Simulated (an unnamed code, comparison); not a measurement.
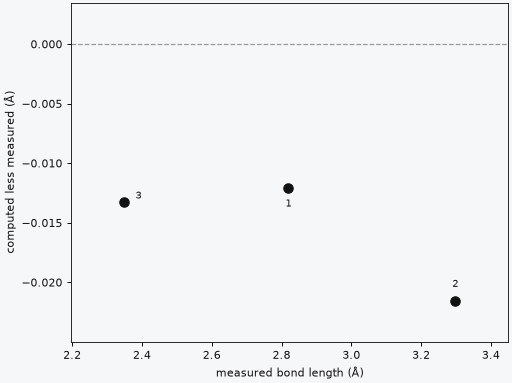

Comparison of calculated and measured values of the bond length for Bi₂OS₂, space group P4/nmm (No. 129). The deviations are plotted against the measured values. Points: 1 = Bi1(c)-S1(c) no.4; 2 = Bi1(c)-S1(c) no.7; 3 = Bi2(c)-O no.1.

The measurement: synchrotron powder XRD, Rietveld; powder.

The mean deviation, computed less measured, is −0.016 Å and the mean absolute deviation 0.016 Å; every computed value is too low. The largest miss is that of Bi1(c)-S1(c) no.7: 3.276 computed against 3.298 Å measured. The values, computed (measured): Bi1(c)-S1(c) no.4 2.808 (2.820); Bi1(c)-S1(c) no.7 3.276 (3.298); Bi2(c)-O no.1 2.336 (2.349).

Computed with the unnamed code: density functional and related methods for the ideal system with static nuclei, beside a published experiment.

measurement temperature 300 K; method PBEsol; wave cutoff 420 eV; k mesh 8x8x2.

Keep in mind: about the measurement of Bi1(c)-S1(c) no.4: powder contains 5.5 mass% Bi2S3 and 5.4 mass% Bi as impurities; same bond, the four in-plane S neighbours of Bi in the BiS layer; about the measurement of Bi1(c)-S1(c) no.7: powder contains 5.5 mass% Bi2S3 and 5.4 mass% Bi as impurities; same distance, from Bi to the single S1 in the facing BiS plane; about the measurement of Bi2(c)-O no.1: powder contains 5.5 mass% Bi2S3 and 5.4 mass% Bi as impurities; same bond, the four equal Bi–O contacts in the oxide layer.

Notes kept with the whole set of runs made for this paper; some concern runs or levels that aren't shown here:
- Levels not marked +SOC leave out spin-orbit coupling, which matters for the bands of elements this heavy.
- Cells, moduli and phonons were computed without spin-orbit coupling.
- Plain PBE (with or without D3, U or spin-orbit coupling) is not among the levels shown.
- r2SCAN is not among the levels shown.

Cost: 7 of the runs behind this (unnamed code; inputs of 10 atoms) needed 3 s to 5.3 min of wall time each (median 66 s), on 4 threads of various Arm Neoverse and Intel Xeon processors. Of these: PBEsol single point (2 runs), 6.9 to 74 s each; PBEsol cell relaxation, 75 s; PBEsol single point with spin-orbit coupling, 5.3 min. Launch command: `dft run input.yaml --threads 4 --pin off --max-ram 10240MiB --backend cpu --events-out ev --progress --plain --runs-dir out`. This isn't a like-for-like benchmark. The hosts were shared with other jobs. The unnamed code was a development build.
